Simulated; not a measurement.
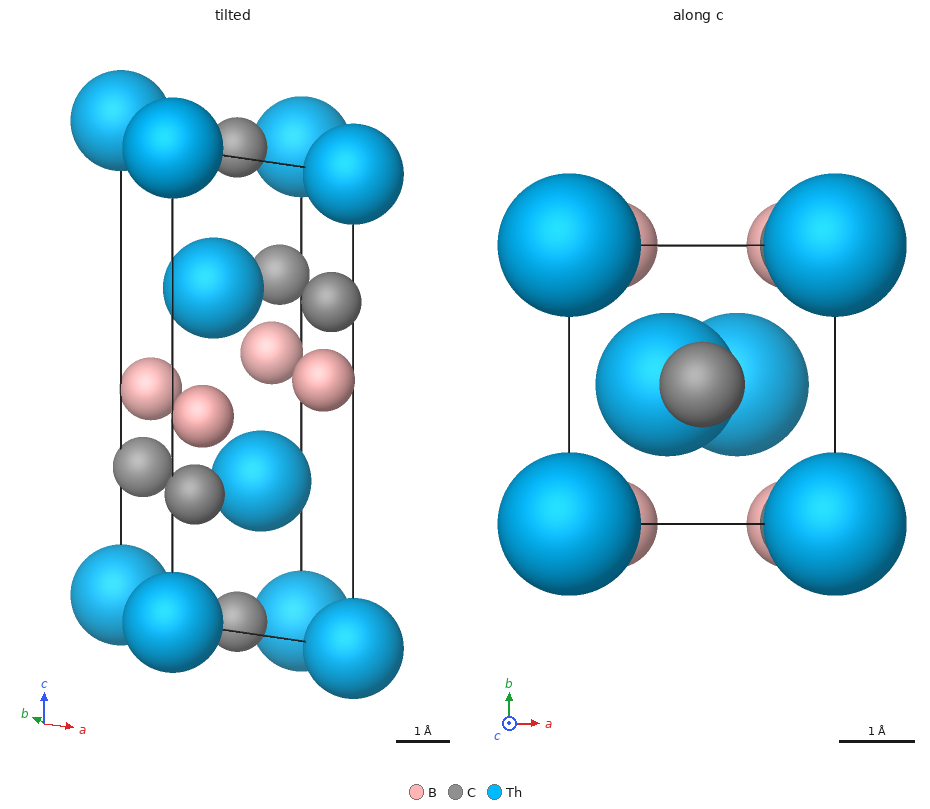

Spheres-only drawing of the structure, looking slightly off an axis and along the c axis. The frame is the conventional unit cell; atoms at its boundary are shown with their periodic copies.

The lattice constants are a = 3.64 Å, b = 3.76 Å, c = 9.19 Å, α = 90.00°, β = 100.19°, γ = 90.00°.

Question: Find the formula by counting the atoms in the cell.

Answer: Th3B2C3. The cell holds 3 Th, 2 B, 3 C, counting shared atoms by their share.

Question: Name the space group.

Answer: P2/m (No. 10), with B on 2m, C on 1e, C on 2m, Th on 1a and Th on 2n.

Its origin is a structure listed in the Materials Project. Earlier steps of the study may have refined or changed the cell and positions. An electronic-structure calculation with the program was run on it.

The PBEsol single point behind this (16 atoms in its input) needed 2.1 s of wall time on 8 threads (processor not recorded). The program was a development build.
